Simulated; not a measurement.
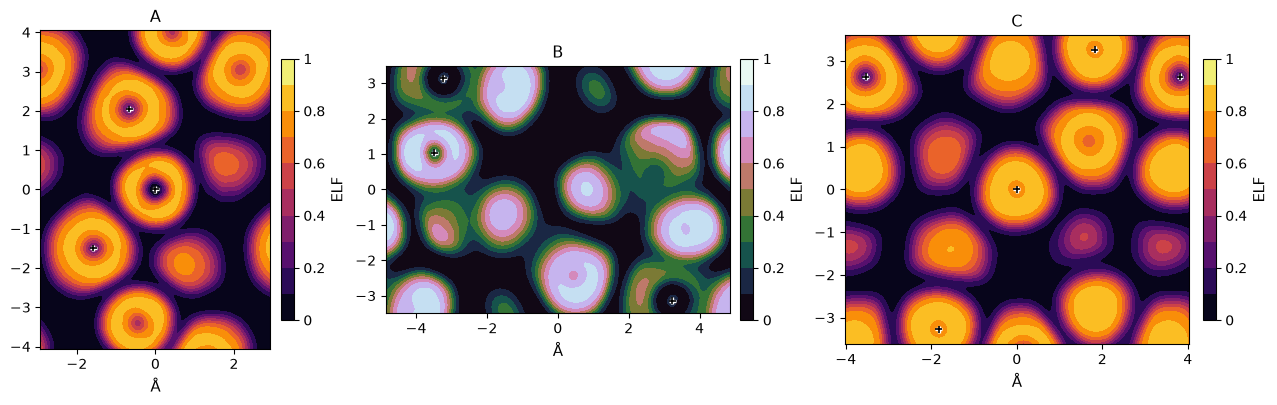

The ELF of 3 systems, each on a plane through atoms (crosses mark nuclei in the plane).

All numbers below come from an electronic-structure code, DFT, r2SCAN, plane waves, PAW.

System 1: HfO2, the (111) plane of the conventional cell. Space group Pbcn; a structure from a database of computed crystals, not necessarily the ambient phase; started from the database structure prototype, which need not be the ambient phase; changed on purpose from its base cell (hydrostatic strain +3.0%); computed pressure about −3 GPa in this cell.

```
Hf O
1.0
     0.00000    5.18128    0.00000
    -5.40390    0.00000    0.00000
     0.00000    0.00000    5.21108
Hf O
4 8
Cartesian
  -3.7515 0.0000 3.9083
  -1.6524 0.0000 1.3028
  -1.0495 2.5906 3.9083
  -4.3544 2.5906 1.3028
  -2.1698 4.0280 4.8543
  -3.2341 4.0280 2.2487
  -0.5321 1.4373 0.3568
  -4.8718 1.4373 2.9623
  -2.1698 1.1533 2.9623
  -3.2341 1.1533 0.3568
  -4.8718 3.7439 4.8543
  -0.5321 3.7439 2.2487
```

System 2: ZrO2, the (011) plane of the conventional cell. Space group P2₁/c; a structure from a database of computed crystals, not necessarily the ambient phase; started from the database structure prototype, which need not be the ambient phase.

```xyz
12
Lattice="5.1539 0.0000 0.0013 0.0000 5.2259 0.0000 -0.8725 0.0000 5.2589" Properties=species:S:1:pos:R:3 pbc="T T T"
Zr    3.0412    5.0058    4.1569
Zr    3.4775    2.8331    1.5275
Zr    0.8039    2.3928    3.7327
Zr    1.2402    0.2201    1.1032
O    -0.3818    0.8728    4.4416
O     0.0545    1.7401    1.8121
O     2.8172    1.3446    0.1171
O     1.9004    3.9575    2.5136
O     2.3809    1.2684    2.7465
O     1.4642    3.8813    5.1431
O     4.2269    3.4858    3.4480
O     4.6631    4.3531    0.8186
```

System 3: TeO2, the (111) plane of the conventional cell. Space group P4₁2₁2; a structure from a database of computed crystals, not necessarily the ambient phase; started from the database structure prototype, which need not be the ambient phase; changed on purpose from its base cell (hydrostatic strain -1.0%).

```xyz
12
Lattice="4.7960 0.0000 0.0000 0.0000 4.7960 0.0000 0.0000 0.0000 7.6269" Properties=species:S:1:pos:R:3 pbc="T T T"
Te    4.6769    4.6769    3.8134
Te    2.5172    2.2789    5.7202
Te    2.2789    2.5172    1.9067
Te    0.1191    0.1191    0.0000
O     3.5524    4.1361    2.3973
O     1.2436    0.6600    6.2107
O     4.1361    3.5524    5.2296
O     1.7380    3.6416    0.4906
O     0.6600    1.2436    1.4162
O     1.1544    3.0580    3.3229
O     3.6416    1.7380    7.1363
O     3.0580    1.1544    4.3040
```

Which map belongs to which system?

Answer. Panel A is system 2, ZrO2: the plane holds Zr and O. Zr–O (2.15 Å): the ELF peaks at about 0.85 in the valence shell of O, 0.6 Å from its nucleus, and drops to about 0.20 between the two atoms: no localised pair shows between them. Panel B is system 3, TeO2: the plane holds Te and O. Te–O (2.12 Å): the ELF peaks at about 0.80 between the atoms (a shared but strongly polarised pair). Panel C is system 1, HfO2: the plane holds Hf and O.

Cost: 3 timed runs behind this (r2SCAN single point; inputs of 12 atoms) needed 7.3 to 12 s of wall time each, on one NVIDIA H100 GPU, with 2 threads of AMD EPYC 7R13 (Zen 3). The hosts were shared, and the program was a development build.
